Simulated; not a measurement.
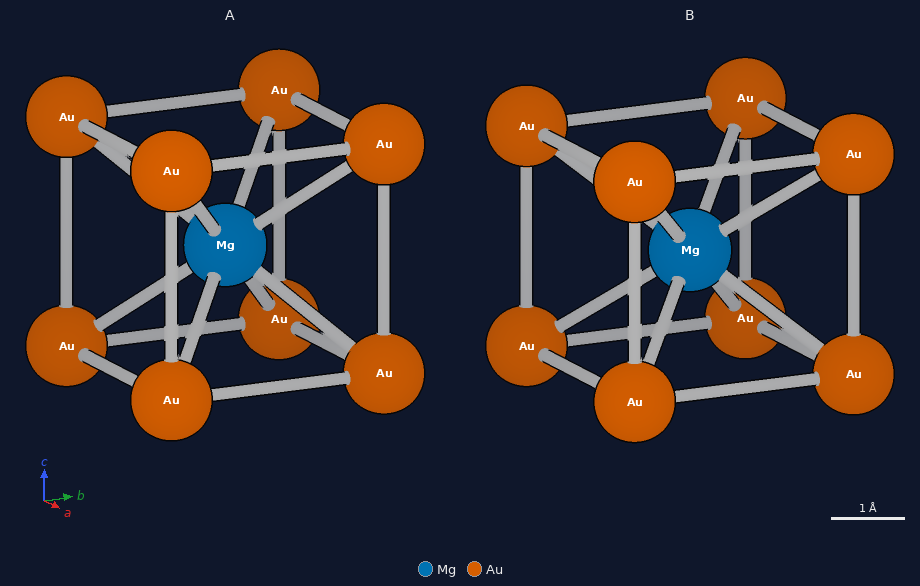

Two geometries of crystalline MgAu (set up in Pm-3m): one is the relaxed structure, the other was perturbed away from it. A ball-and-stick model of the cell of the calculation, seen from a free direction.

Computed with DFT r2SCAN, scalar-relativistic, plane waves, PAW. Set-up: plane-wave cutoff 500 eV; k-point mesh 16 × 16 × 16; occupations gaussian; smearing width 0.1 eV; no spin polarisation.

Q: Which one is perturbed?

A: Structure B is the perturbed one. Biaxial strain in the a–b plane, +3.0 %, is applied. The c axis and the atoms are relaxed. The energy rises by 6.8 meV per atom. Pressure: −0.1 GPa before, −1.5 GPa after. The principal stresses (compression positive) are 0.0 GPa along c and −2.3 GPa across it. It is metallic before and after. The volume changes by +1.8 %, with a = b 3.272 → 3.370 Å (+3.0 %), c 3.272 → 3.140 Å (−4.0 %). The atoms keep their places relative to the cell (all moves are under 0.005 Å). Some distances before and after: Mg–Mg 3.272 → 3.140 to 3.370 Å, Au–Au 3.272 → 3.140 to 3.370 Å, Au–Mg 2.833 → 2.853 Å. The space group (tolerance 0.01 Å) goes from Pm-3m (No. 221) to P4/mmm (No. 123).

Wall times with 2 atoms in the input, where recorded: r2SCAN single point, 9.6 s; r2SCAN cell relaxation, 2.6 min. They ran on one thread of Arm Neoverse V2. This isn't a like-for-like benchmark. The hosts were shared with other jobs. The program was a development build.
